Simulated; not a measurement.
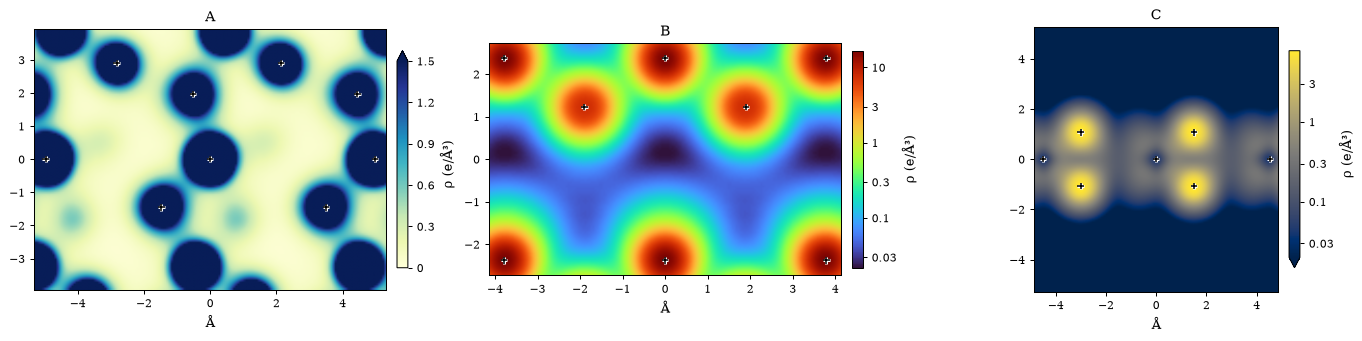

The valence charge density (pseudo) of 3 systems, each on a plane through atoms (crosses mark nuclei in the plane).

Level of theory: DFT, HSE06, plane waves, PAW.

System 1: SnO, the (010) plane of the conventional cell. Space group P4/nmm; started from the measured structure prototype, which need not be the ambient phase.

System 2: SiO2 (slab), the (110) plane of the calculation cell, a cut from vacuum to vacuum. Started from the 2H monolayer prototype, which need not be the ambient phase; changed on purpose from its base cell (uniaxial y strain +1.5%).

```yaml
crystal:
  lattice:
    - [2.59897, 0.00000, 0.00000]
    - [-1.29949, 2.28454, 0.00000]
    - [0.00000, 0.00000, 28.12908]
  atoms:
    - { symbol: Si, position: [0.33247, 0.66494, 0.31995] }
    - { symbol: O, position: [0.66710, 0.33420, 0.35801] }
    - { symbol: O, position: [0.66710, 0.33420, 0.28190] }
```

System 3: TaNO, the (011) plane of the conventional cell. Space group P2₁/c; started from the measured structure prototype, which need not be the ambient phase; computed pressure about −2 GPa in this cell.

Question: Which map belongs to which system?

Answer: Panel A is system 3, TaNO: the plane holds Ta, N and O. Ta–N (2.05 Å): the density is about 0.87 e/Å³ at the midpoint. Panel B is system 1, SnO: the plane holds Sn and O. Sn–O (2.22 Å): ρ at the midpoint is about 0.47 e/Å³. Panel C is system 2, SiO2: the plane holds Si and O. Si–O (1.85 Å): ρ at the midpoint is about 0.85 e/Å³.

Timing: 3 timed runs behind this (HSE06 single point; inputs of 3 to 12 atoms) took 34 s to 2.1 min of wall time each, on 4 threads of various AMD EPYC, Arm Neoverse and Intel Xeon processors. Launch command of the longest: `dft run input.yaml --threads 4 --pin off --max-ram 5529MiB --backend cpu --events-out ev --progress --plain --runs-dir out`. The hosts were shared, and the program was a development build.
